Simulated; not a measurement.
Band-structure calculation of La3Pt4

System: La3Pt4 (14 atoms in the cell).
Method: DFT r2SCAN, scalar-relativistic, plane waves, PAW, no spin polarisation.

The structure derives from a Materials Project entry.

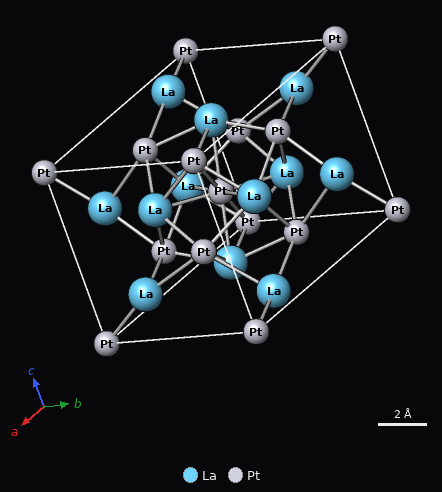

The input geometry (ball-and-stick view of the cell of the calculation, seen at an oblique angle). An atom can appear more than once, as a periodic image.

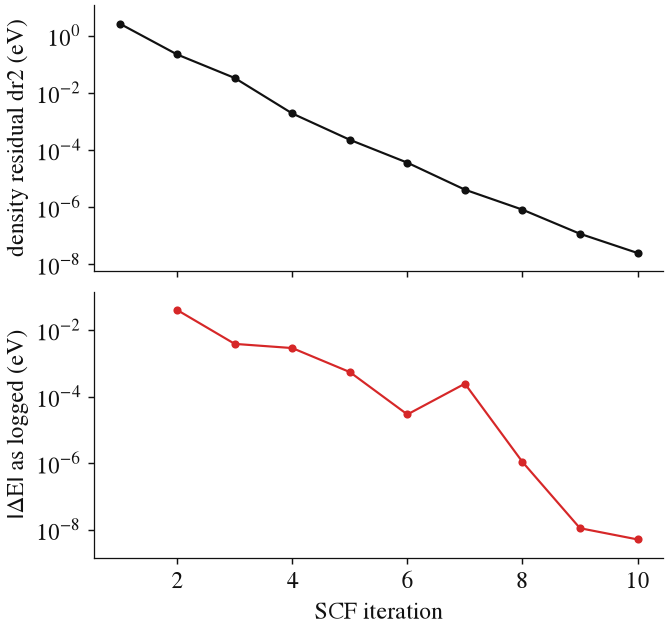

Convergence of the self-consistent field: density residual dr2 and size of the energy change against the SCF iteration. The residual falls at every step.

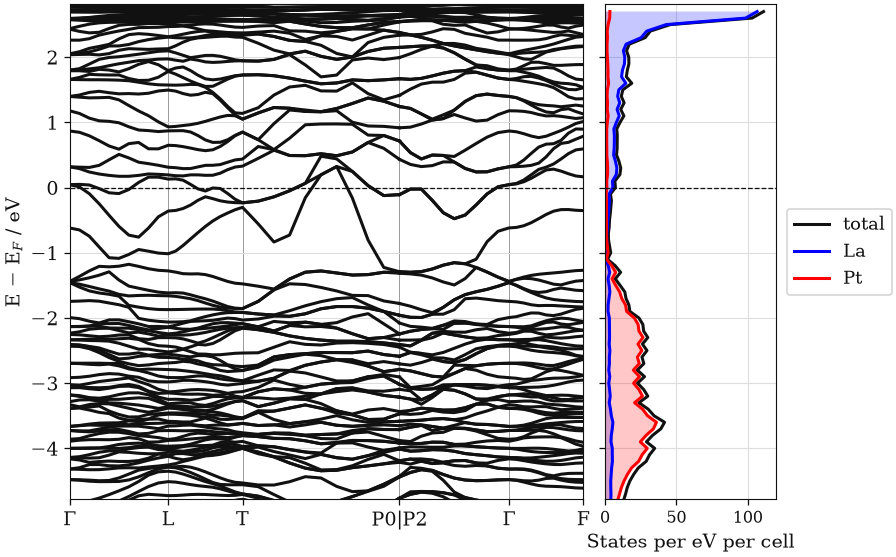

Band structure along Γ–L–T–P0|P2–Γ–F and density of states (projected on Löwdin-orthogonalised atomic shells), with energies from the Fermi level. Bands cross the Fermi level: a metal at this level of theory.

The input and output of the run follow.

Input
```yaml
crystal:
  lattice:
    - [6.9673677045, 4.0226116198, 1.9422392288]
    - [-6.9673677045, 4.0226116198, 1.9422392288]
    - [0.0, -8.0452232395, 1.9422392289]
  atoms:
    - { symbol: La, position: [0.0325888287, 0.4079346482, 0.2830524946] }
    - { symbol: La, position: [0.2830524946, 0.0325888287, 0.4079346482] }
    - { symbol: La, position: [0.4079346482, 0.2830524946, 0.0325888287] }
    - { symbol: La, position: [0.9674111713, 0.5920653518, 0.7169475054] }
    - { symbol: La, position: [0.7169475054, 0.9674111713, 0.5920653518] }
    - { symbol: La, position: [0.5920653518, 0.7169475054, 0.9674111713] }
    - { symbol: Pt, position: [0.0, 0.0, 0.0] }
    - { symbol: Pt, position: [0.5, 0.5, 0.5] }
    - { symbol: Pt, position: [0.0577178078, 0.2215614131, 0.5578758737] }
    - { symbol: Pt, position: [0.5578758737, 0.0577178078, 0.2215614131] }
    - { symbol: Pt, position: [0.2215614131, 0.5578758737, 0.0577178078] }
    - { symbol: Pt, position: [0.9422821922, 0.7784385869, 0.4421241263] }
    - { symbol: Pt, position: [0.4421241263, 0.9422821922, 0.7784385869] }
    - { symbol: Pt, position: [0.7784385869, 0.4421241263, 0.9422821922] }
basis:
  ecutwfc: 500
kpoints:
  mp_grid: { grid: [9, 9, 9] }
  band_path:
    path:
      - [[0.0, 0.0, 0.0], [0.5, 0.0, 0.0], [0.5, -0.5, 0.5], [0.20552087, -0.79447913, 0.20552087]]
      - [[0.20552087, 0.20552087, 0.20552087], [0.0, 0.0, 0.0], [0.5, -0.5, 0.0]]
    npoints: 10
hamiltonian:
  xc: r2scan
scf:
  occupations: { method: gaussian, width: 0.1 }
  n_extra_bands: 35
output:
  forces: true
  stress: true
  eigenvalues: true
  populations: true
  dos: { projected: true, de: 0.02, nscf_kmesh: { grid: [14, 14, 14] } }
  bader: false
```

Launch command:
```bash
dft run input.yaml --threads 8 --pin off --max-ram 22528MiB --backend cpu --events-out ev --progress --plain --runs-dir out
```

Log
```
La: projections on atomic orbitals take those of the free atom [Kr 4d10] 4f0 5s2 5p6 5d1 6s2, of charge +0.00 (hamiltonian.pseudopotentials.projection_atoms); the dataset's partial waves leave at most 1.9e-5 of an orbital's norm unspanned inside its sphere
scf.n_extra_bands = 35 over 105 filled bands (N_el = 210.0): the run solves 140 bands
Engine: dft, aarch64-unknown-linux-gnu
Pseudopotentials: kind: paw
Pseudopotential: La, paw, valence charge 11, recommended cutoff 500 eV (meta_gga), La.paw
Pseudopotential: Pt, paw, valence charge 18, recommended cutoff 500 eV (meta_gga), Pt.paw
Functional definition: r2SCAN
  parameter k0 = 0.174
  parameter k1 = 0.065
  parameter a1 = 4.9479
  exchange = r2scan_x(k0 = k0, k1 = k1, a1 = a1)
  correlation = r2scan_c
Crystal: 14 atoms, lattice volume = 326.611 Å³
Basis set: ecut = 500 eV, 8299 PW (Γ), exchange–correlation on 256×256×256 points (64 copies of the dense FFT grid, shifted against one another)
Bands: 140, of which v1, the nominal top of the filled ones, is band 105 counted from 1 (104 counted from 0)
Symmetry: 6 space group operations
Space group: R-3 (ITA 148), of the structure as read, at distance tolerance 6.9e-5 Å
k-points: 125 of 729
Non-local potential: La, projectors of the file, l = 0: 3, l = 1: 2, l = 2: 2, l = 3: 3
Non-local potential: Pt, projectors of the file, l = 0: 3, l = 1: 2, l = 2: 2, l = 3: 1
PAW form: soft (Blöchl's): semilocal exchange-correlation on the pseudo side does not see the compensation charge
PAW frozen core: La, regenerated for the run's functional (the file was generated under x = pbe(κ = 0.804, μ = 0.2195149727645171), c = pbe(β = 0.06672455060314922))
PAW frozen core: Pt, regenerated for the run's functional (the file was generated under x = pbe(κ = 0.804, μ = 0.2195149727645171), c = pbe(β = 0.06672455060314922))
PAW one-centre angular grid: La, 974 points (default); XC on 160 Gauss nodes
PAW one-centre angular grid: Pt, 590 points (default); XC on 160 Gauss nodes
Initial density: superposition of atomic densities (neutral atoms: chi_scale 0, normalization atom), corrected by the library's trained network
Initial wavefunctions: pseudopotential atomic-orbital guess
Functional: x = r2scan, c = r2scan; τ floored in thin density (d = 2e-4 eV/Å³)
SCF iter   1: F=—  HF=-137899.556833 eV  |F-HF|=—  |Δ(HF+E_count)|=         —  Δρ=2.02e-2  dr2=2.61e0  dr2_τ=2.78e-1  ethr=1.77e-3  ⟨swp⟩=7.0  Hψ=71631  notcnv=0  defer=10
preconditioner: auto → Kerker (q_TF=auto, 2.535 Å⁻¹)  [metal: Δε(μ)=0.003 eV  Ē_g=9.382 eV  σ=0.100 eV  W_gap=0.02  n_scr=96 (ndim 8)  ℏωp=23.8 eV  f_vac=0.000  D(μ)=5.95/eV (n_scr^D=42)]
SCF iter   2: F=—  HF=-137899.596611 eV  |F-HF|=—  |Δ(HF+E_count)|=   3.98e-2  Δρ=6.08e-3  dr2=2.17e-1  dr2_τ=6.82e-2  ethr=1.24e-3  ⟨swp⟩=3.0  Hψ=26644  notcnv=0  defer=3299
SCF iter   3: F=—  HF=-137899.600427 eV  |F-HF|=—  |Δ(HF+E_count)|=   3.82e-3  Δρ=3.05e-3  dr2=3.27e-2  dr2_τ=1.47e-3  ethr=1.03e-4  ⟨swp⟩=2.0  Hψ=20730  notcnv=0  defer=3299
SCF iter   4: F=—  HF=-137899.603291 eV  |F-HF|=—  |Δ(HF+E_count)|=   2.86e-3  Δρ=6.33e-4  dr2=1.88e-3  dr2_τ=7.77e-5  ethr=1.56e-5  ⟨swp⟩=2.0  Hψ=22694  notcnv=0  defer=3299
SCF iter   5: F=—  HF=-137899.603835 eV  |F-HF|=—  |Δ(HF+E_count)|=   5.43e-4  Δρ=2.29e-4  dr2=2.26e-4  dr2_τ=4.32e-5  ethr=8.95e-7  ⟨swp⟩=2.0  Hψ=23166  notcnv=0  defer=3299
SCF iter   6: F=—  HF=-137899.603864 eV  |F-HF|=—  |Δ(HF+E_count)|=   2.89e-5  Δρ=9.08e-5  dr2=3.58e-5  dr2_τ=7.01e-6  ethr=1.07e-7  ⟨swp⟩=2.0  Hψ=26411  notcnv=0  defer=3299
SCF iter   7: F=—  HF=-137899.604107 eV  |F-HF|=—  |Δ(HF+E_count)|=   2.43e-4  Δρ=2.71e-5  dr2=4.08e-6  dr2_τ=2.23e-7  ethr=1.70e-8  ⟨swp⟩=2.0  Hψ=29676  notcnv=0  defer=3299
SCF iter   8: F=—  HF=-137899.604108 eV  |F-HF|=—  |Δ(HF+E_count)|=   1.08e-6  Δρ=9.44e-6  dr2=8.16e-7  dr2_τ=6.73e-8  ethr=1.94e-9  ⟨swp⟩=2.0  Hψ=24394  notcnv=0  defer=3299
SCF iter   9: F=—  HF=-137899.604108 eV  |F-HF|=—  |Δ(HF+E_count)|=   1.10e-8  Δρ=5.07e-6  dr2=1.17e-7  dr2_τ=2.18e-8  ethr=3.88e-10  ⟨swp⟩=2.0  Hψ=24241  notcnv=0  defer=3299
SCF iter  10: F=-137899.604108 eV  HF=-137899.604108 eV  |F-HF|=1.38e-8  |Δ(HF+E_count)|=   5.06e-9  Δρ=1.61e-6  dr2=2.49e-8  dr2_τ=1.94e-9  ethr=4.76e-11  ⟨swp⟩=14.5  Hψ=103301  notcnv=0
SCF 1 converged in 10 iterations: F = -137899.604108 eV  dr2 = 2.49e-8
  greatest PAW one-centre occupation: 1.000 electrons in one spin orbital (limit 2), on the Pt atom at site 6 (counted from 0), in its partial waves of l = 0
NSCF: frozen V_eff on 52 k-points
NSCF: frozen V_eff on 464 k-points
SCF converged after 10 iterations
Free energy (F): -137899.604108 eV
Harris-Foulkes:  -137899.604108 eV  (|F-HF|=1.38e-8)
Internal energy: -137899.572562 eV  (E = F + TS)
E sigma→0 (E₀):  -137899.588335 eV
Entropy (-TS):   -0.031545 eV (-2.253 meV/atom)
Fermi energy:    16.091764 eV
--- Per-component energies (eV) ---
  E_band       = -2131.641671
  E_kinetic    = 6286.449501
  E_local      = -19129.552826  (includes V_loc(G=0)·N_el)
  E_nonlocal   = 2187.262420
  E_hartree    = 7382.476846
  E_xc         = -2804.647371
  E_vxc        = -3682.538680  (∫ρ·V_xc dr)
  E_paw        = -108476.963297  (= ΣΔE_a)
  E_vpaw       = -2784.611155  (= ΣTr[D̂ρ^β])
  E_aug_tail   = 0.001185  (compensation charges beyond the density's cutoff)
  E_vtau       = 226.387318  (kinetic-family band-sum trace: ∫τ·v_τ [+ j·A + Jᵃ·Aᵃ] dr)
  E_ewald      = -23343.158139
  E_core_change = -1.440881  (= ΣΔE_core)
  E_smearing   = -0.031545  (= −TS)
  E_closure    = -0.000000  (closes the sum)
  Σ components = -137899.604108   (vs F -137899.604108, Δ=0.00e0)
--- Forces (eV/Å), atoms counted from 1 ---
  atom   1  La     0.00367294     0.00018319     0.00283420
  atom   2  La    -0.00199512     0.00308926     0.00283420
  atom   3  La    -0.00167782    -0.00327246     0.00283420
  atom   4  La    -0.00367294    -0.00018319    -0.00283420
  atom   5  La     0.00199512    -0.00308926    -0.00283420
  atom   6  La     0.00167782     0.00327246    -0.00283420
  atom   7  Pt     0.00000000     0.00000000     0.00000000
  atom   8  Pt     0.00000000     0.00000000     0.00000000
  atom   9  Pt     0.00057602     0.00145055     0.00090677
  atom  10  Pt    -0.00154422    -0.00022643     0.00090677
  atom  11  Pt     0.00096821    -0.00122412     0.00090677
  atom  12  Pt    -0.00057602    -0.00145055    -0.00090677
  atom  13  Pt     0.00154422     0.00022643    -0.00090677
  atom  14  Pt    -0.00096821     0.00122412    -0.00090677
  max |Σ_I F_I| component: 8.67e-18 eV/Å
--- Stress (GPa, compression-positive) ---
        0.027079      -0.000000       0.000000
        0.000000       0.027079      -0.000000
        0.000000      -0.000000      -0.014659
  P = ⅓ Tr σ = 0.0132 GPa (0.132 kbar)
--- Band table (eV; the first three rows and the last of 125) ---
  k-point 0: bands = ["-84.3630", "-84.1529", "-83.9741", "-83.9717", "-83.9717", "-83.9714", "-83.9690", "-83.9690", "-38.0356", "-38.0134", "-38.0134", "-37.7937", "-37.7903", "-37.7903", "-37.6898", "-37.6898", "-37.6848", "-37.6758", "-37.6758", "-37.6701", "-37.6178", "-37.6178", "-37.6161", "-37.6051", "-37.6051", "-37.5903", "-37.5745", "-37.5745", "-37.5722", "-37.5551", "-37.5435", "-37.5435", "-17.5702", "-17.4830", "-17.4830", "-17.4701", "-17.4701", "-17.4350", "-1.3999", "-1.2648", "-1.2648", "-1.1198", "-1.1181", "-1.1066", "-1.1066", "-0.9257", "-0.9257", "-0.9066", "-0.9066", "-0.7956", "-0.7622", "-0.7622", "-0.7434", "-0.6461", "-0.6039", "-0.6039", "9.4907", "10.7306", "11.1183", "11.2499", "11.2499", "11.6120", "11.6120", "11.7735", "11.7735", "11.9305", "11.9516", "11.9516", "12.0920", "12.0920", "12.2012", "12.2310", "12.3660", "12.3660", "12.4275", "12.4275", "12.7050", "12.7050", "12.7619", "12.8079", "12.9119", "12.9119", "13.0218", "13.0218", "13.0687", "13.1761", "13.3969", "13.3969", "13.6584", "13.6842", "13.6842", "13.7564", "13.7564", "13.8385", "13.8573", "13.9601", "13.9601", "14.0976", "14.3458", "14.6352", "14.6352", "14.6507", "14.6507", "15.4725", "16.1367", "16.1367", "16.4105", "16.4105", "16.9595", "17.2696", "17.4897", "17.4897", "17.7509", "17.7509", "17.8838", "17.8932", "17.8932", "18.1303", "18.1441", "18.1441", "18.3534", "18.5214", "18.5294", "18.6644", "18.6729", "18.6729", "18.6750", "18.6854", "18.6854", "18.7878", "18.7878", "18.8062", "18.8154", "18.8154", "18.8636", "18.8636", "18.9044", "18.9044", "18.9127", "18.9288"]
  k-point 1: bands = ["-84.3630", "-84.1529", "-83.9740", "-83.9718", "-83.9718", "-83.9713", "-83.9691", "-83.9690", "-38.0325", "-38.0133", "-38.0133", "-37.7969", "-37.7904", "-37.7904", "-37.6897", "-37.6897", "-37.6850", "-37.6757", "-37.6757", "-37.6703", "-37.6184", "-37.6181", "-37.6162", "-37.6047", "-37.6040", "-37.5901", "-37.5748", "-37.5747", "-37.5727", "-37.5546", "-37.5438", "-37.5435", "-17.5660", "-17.4878", "-17.4840", "-17.4697", "-17.4652", "-17.4370", "-1.3923", "-1.3023", "-1.2891", "-1.1682", "-1.0874", "-1.0818", "-1.0391", "-0.9801", "-0.9637", "-0.8753", "-0.8593", "-0.8243", "-0.7736", "-0.7597", "-0.7197", "-0.6689", "-0.6080", "-0.6036", "9.6132", "10.8100", "11.1466", "11.2444", "11.2950", "11.5851", "11.6019", "11.7629", "11.8534", "11.8691", "11.9414", "12.0034", "12.0915", "12.0986", "12.2257", "12.2926", "12.3465", "12.3635", "12.4505", "12.4682", "12.6702", "12.7312", "12.7757", "12.8243", "12.8604", "12.8646", "12.9997", "13.0239", "13.0952", "13.2033", "13.3780", "13.3981", "13.6090", "13.6433", "13.6514", "13.7449", "13.7677", "13.8144", "13.9246", "13.9690", "13.9748", "14.0327", "14.3571", "14.4973", "14.5671", "14.7159", "14.8312", "15.3142", "15.9666", "16.1240", "16.3213", "16.4033", "16.8705", "17.1434", "17.4670", "17.5584", "17.7454", "17.8316", "17.8770", "17.9167", "18.0040", "18.1357", "18.1789", "18.2360", "18.3878", "18.4629", "18.6049", "18.6469", "18.6605", "18.6634", "18.6878", "18.7013", "18.7038", "18.7830", "18.7873", "18.8090", "18.8108", "18.8260", "18.8508", "18.8624", "18.8933", "18.9003", "18.9147", "18.9291"]
  k-point 2: bands = ["-84.3629", "-84.1529", "-83.9739", "-83.9721", "-83.9720", "-83.9710", "-83.9691", "-83.9689", "-38.0243", "-38.0133", "-38.0133", "-37.8053", "-37.7904", "-37.7904", "-37.6896", "-37.6895", "-37.6857", "-37.6754", "-37.6753", "-37.6707", "-37.6196", "-37.6190", "-37.6163", "-37.6040", "-37.6013", "-37.5897", "-37.5756", "-37.5754", "-37.5735", "-37.5533", "-37.5443", "-37.5434", "-17.5542", "-17.4950", "-17.4870", "-17.4688", "-17.4577", "-17.4425", "-1.3821", "-1.3461", "-1.3250", "-1.1929", "-1.0953", "-1.0718", "-1.0229", "-0.9785", "-0.9316", "-0.8761", "-0.8418", "-0.8268", "-0.7907", "-0.7876", "-0.7295", "-0.6657", "-0.6146", "-0.6031", "9.9560", "11.0200", "11.2237", "11.2565", "11.4075", "11.5814", "11.6124", "11.7842", "11.8212", "11.8939", "12.0110", "12.0527", "12.0901", "12.1348", "12.2241", "12.3418", "12.3841", "12.4213", "12.4606", "12.4786", "12.6080", "12.6268", "12.7589", "12.7893", "12.8397", "12.8992", "13.0279", "13.0371", "13.1416", "13.2373", "13.3775", "13.4034", "13.4467", "13.4998", "13.5585", "13.7238", "13.7666", "13.8190", "13.9211", "13.9349", "14.0067", "14.0702", "14.3084", "14.4428", "14.4886", "14.7774", "14.8501", "15.0016", "15.5885", "15.9977", "16.2712", "16.5634", "16.6974", "17.1025", "17.4688", "17.5335", "17.7417", "17.8248", "17.8754", "17.9763", "18.0912", "18.1687", "18.2650", "18.3260", "18.4777", "18.5572", "18.6282", "18.6352", "18.6557", "18.6566", "18.6954", "18.7170", "18.7363", "18.7858", "18.7939", "18.7995", "18.8073", "18.8192", "18.8424", "18.8565", "18.8886", "18.8995", "18.9175", "18.9296"]
  k-point 124: bands = ["-84.3629", "-84.1530", "-83.9733", "-83.9733", "-83.9710", "-83.9706", "-83.9705", "-83.9683", "-38.0131", "-38.0131", "-38.0068", "-37.8232", "-37.7906", "-37.7906", "-37.6901", "-37.6873", "-37.6872", "-37.6761", "-37.6731", "-37.6730", "-37.6207", "-37.6157", "-37.6152", "-37.6100", "-37.5949", "-37.5944", "-37.5743", "-37.5739", "-37.5738", "-37.5510", "-37.5506", "-37.5405", "-17.5089", "-17.5066", "-17.5051", "-17.4666", "-17.4654", "-17.4442", "-1.3479", "-1.3051", "-1.2857", "-1.2644", "-1.2475", "-1.1436", "-0.9899", "-0.9786", "-0.9691", "-0.8767", "-0.8669", "-0.8497", "-0.7749", "-0.7646", "-0.7577", "-0.6412", "-0.5929", "-0.5867", "11.2383", "11.2871", "11.3534", "11.3914", "11.4205", "11.5257", "11.5655", "12.0178", "12.0410", "12.0987", "12.1106", "12.1312", "12.1611", "12.2470", "12.2648", "12.2869", "12.3069", "12.3608", "12.4314", "12.4745", "12.5361", "12.6355", "12.6802", "12.7328", "12.7926", "12.8724", "12.8937", "12.9398", "12.9657", "13.1036", "13.1357", "13.1685", "13.3148", "13.3433", "13.3604", "13.5491", "13.8606", "13.9266", "13.9365", "13.9679", "14.0132", "14.0602", "14.1297", "14.2172", "14.2693", "14.3123", "14.6134", "15.6385", "15.8582", "15.9314", "16.4762", "16.5685", "16.7428", "16.9743", "17.1508", "17.2671", "17.3201", "17.7786", "17.8211", "18.0232", "18.0598", "18.3520", "18.4557", "18.4602", "18.4630", "18.5631", "18.6451", "18.6491", "18.6499", "18.6728", "18.7297", "18.7321", "18.7551", "18.7621", "18.7888", "18.8087", "18.8102", "18.8192", "18.8622", "18.8656", "18.8913", "18.8993", "18.9034", "18.9441"]
--- Löwdin populations: 14 sites ---
  site symbol       q [e]
     0     La     10.9067
     1     La     10.9067
     2     La     10.9067
     3     La     10.9067
     4     La     10.9067
     5     La     10.9067
     6     Pt     17.9261
     7     Pt     17.9876
     8     Pt     18.0124
     9     Pt     18.0124
    10     Pt     18.0124
    11     Pt     18.0124
    12     Pt     18.0124
    13     Pt     18.0124
  spilling = 0.002724 (of n_electrons = 210.000000)
```

Results in brief

| quantity | value |
| --- | --- |
| outcome | converged |
| space group (tolerance 0.01 Å) | R-3 (148) |
| electrons treated | 210 |
| free energy | −137899.6041 eV |
| Fermi energy | 16.092 eV |
| gap on the k-point mesh | none (metallic) |
| pressure | 0.01 GPa |
| largest force (length of the vector) | 0.005 eV/Å |
| hardware | 8 threads of Arm Neoverse V1, 112 GiB of memory available, shared host |
| wall time | 11 min (CPU time 82 min) |
| peak memory | 14 GiB |

Notes

Spin–orbit coupling is left out, which matters for Pt.
